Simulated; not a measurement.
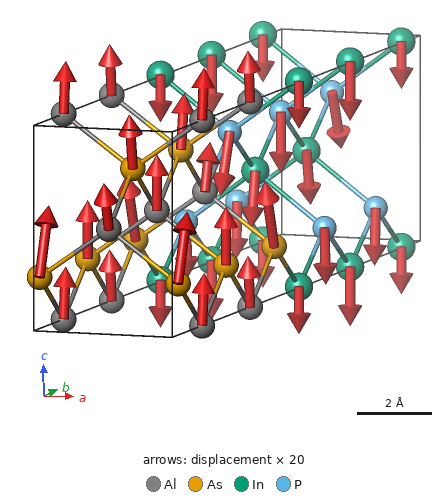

This is a relaxation of an interface cell of composition AlInAsP. The starting structure is drawn; red arrows show the displacements (the part carried along by the change of the cell is left out), magnified 20 times.

The picture is a ball-and-stick view of the cell of the calculation, reduced to other axes, seen slightly off an axis. Lengths and directions refer to the drawn axes.

Case: coherent stack.

The calculation used an electronic-structure code, DFT PBEsol, scalar-relativistic, plane waves, PAW.

Input file:
```yaml
crystal:
  lattice:
    - [4.012545655, 0.0, 0.0]
    - [0.0, 5.674596485, 0.0]
    - [20.0623881564, -28.3729194567, 20.7184750616]
  atoms:
    - { symbol: Al, position: [0.3793367943, -0.3793350165, 0.0241330503] }
    - { symbol: As, position: [0.8793367943, 0.3706649835, 0.0241330503] }
    - { symbol: Al, position: [0.3951701726, -0.3951612612, 0.1209680162] }
    - { symbol: As, position: [0.8951701726, 0.3548387388, 0.1209680162] }
    - { symbol: Al, position: [0.4110035508, -0.4109875059, 0.2178029822] }
    - { symbol: As, position: [0.9110035508, 0.3390124941, 0.2178029822] }
    - { symbol: Al, position: [0.4268369291, -0.4268137505, 0.3146379482] }
    - { symbol: As, position: [0.9268369291, 0.3231862495, 0.3146379482] }
    - { symbol: Al, position: [0.4426703073, -0.4426399952, 0.4114729141] }
    - { symbol: As, position: [0.9426703073, 0.3073600048, 0.4114729141] }
    - { symbol: In, position: [0.4426704035, -0.4364164345, 0.5114729378] }
    - { symbol: P, position: [0.9426702111, 0.3011364441, 0.5114728905] }
    - { symbol: In, position: [0.4268370253, -0.4205901898, 0.6146379718] }
    - { symbol: P, position: [0.9268368329, 0.3169626888, 0.6146379245] }
    - { symbol: In, position: [0.411003647, -0.4047639452, 0.7178030059] }
    - { symbol: P, position: [0.9110034546, 0.3327889334, 0.7178029585] }
    - { symbol: In, position: [0.3951702688, -0.3889377005, 0.8209680399] }
    - { symbol: P, position: [0.8951700764, 0.3486151781, 0.8209679926] }
    - { symbol: In, position: [0.3793368905, -0.3731114558, 0.9241330739] }
    - { symbol: P, position: [0.8793366981, 0.3644414228, 0.9241330266] }
basis:
  ecutwfc: 420
kpoints:
  mp_grid: { grid: [9, 6, 2] }
hamiltonian:
  xc: pbesol
scf:
  occupations: { method: gaussian, width: 0.02 }
output:
  forces: true
  stress: true
  eigenvalues: true
  populations: true
  write_density: true
  write_potential: true
  elf: true
  volumetric_format: npy
relax:
  adjacent_minimum: "off"
  f_tol: 0.02
  max_steps: 70
  cell: { fix: [a, b, gamma], stress_tol: 0.15 }
```

Command:
```bash
dft run input.yaml --threads 2 --pin off --max-ram 5120MiB --backend cpu --events-out ev --progress --plain --runs-dir out
```

Q: What happened in the run?

A: After 3 accepted moves (4 points after the start) the energy has fallen by 0.263 eV per cell of the calculation. The largest force component goes from 0.88 to 0.01 eV/Å. Pressure: 1.64 GPa at the start and 1.62 GPa at the end. At 1 point the geometry stayed and the basis and grid were re-selected for the new cell (energy shift of 0.2 meV per cell of the calculation at most each time). The largest moves relative to the cell, 0.10 Å, are those of As2 and As10. As10 goes in a general direction near +c. Largest moves by element: As 0.10 Å, P 0.09 Å, In 0.08 Å, Al 0.08 Å. Cell: a unchanged at 4.013 Å, b 20.718 → 20.673 Å (−0.2 %), c unchanged at 5.675 Å. Volume −0.2 %. Among the contacts that change: Al1–P20 2.491 → 2.356 Å, As10–In11 2.491 → 2.611 Å, Al1–As2 2.457 → 2.442 Å, In17–P20 2.527 → 2.538 Å. Bond angles that change, for instance: Al3–As2–In19 111.0° → 107.6°, Al1–P20–In17 114.0° → 116.5°, As2–In19–P18 114.0° → 111.8°.

A run of the PBEsol cell relaxation behind this (20 atoms in its input) took 17 min (wall time) on 2 threads of AMD EPYC 7R32 (Zen 2), with a peak memory of 2.4 GiB. The host was shared, so the time is rough. The program was a development build.
